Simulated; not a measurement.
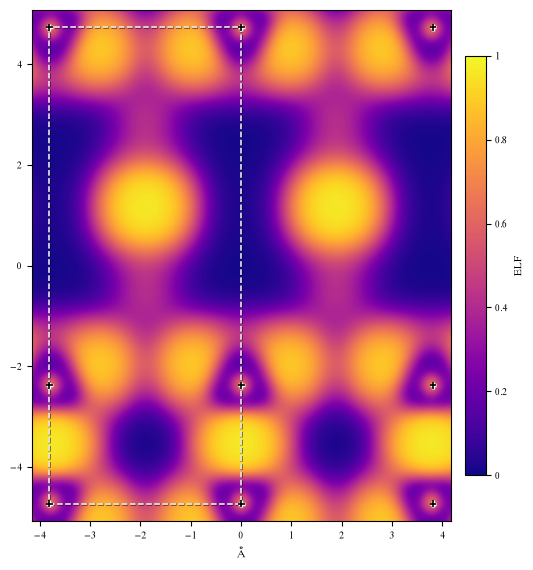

The ELF on a plane through atoms (crosses mark nuclei in the plane).

Theory: DFT, r2SCAN, plane waves, PAW.

Candidates:
A. SnO, a = 3.64 Å, b = 3.64 Å, c = 4.91 Å, α = 90.00°, β = 90.00°, γ = 90.00°. Space group P4/nmm; a cell that goes back to a database of computed crystals (as listed there, or changed since), not necessarily the ambient phase; started from the database structure prototype, which need not be the ambient phase; changed on purpose from its base cell (epitaxial xy strain -4.0%); computed pressure about 7 GPa in this cell.
B. Si, a = 3.81 Å, b = 3.81 Å, c = 9.47 Å, α = 90.00°, β = 90.00°, γ = 120.00°. Space group R-3m; started from the diamond prototype, which need not be the ambient phase; changed on purpose from its base cell (epitaxial 111 strain -1.0%).

Q: Which system is this?

A: Candidate B: Si on the (100) plane of the conventional cell, which holds Si. Si–Si (2.36 Å): the ELF peaks at about 0.95 between the atoms (a shared electron pair).

Cost: of two timed runs behind this (r2SCAN single point; inputs of 2 to 4 atoms), the shorter took 1.8 s of wall time and the longer 4.5 s, on 2 threads of AMD EPYC 7R13 (Zen 3). The hosts were shared, so the times are rough. The program was a development build.
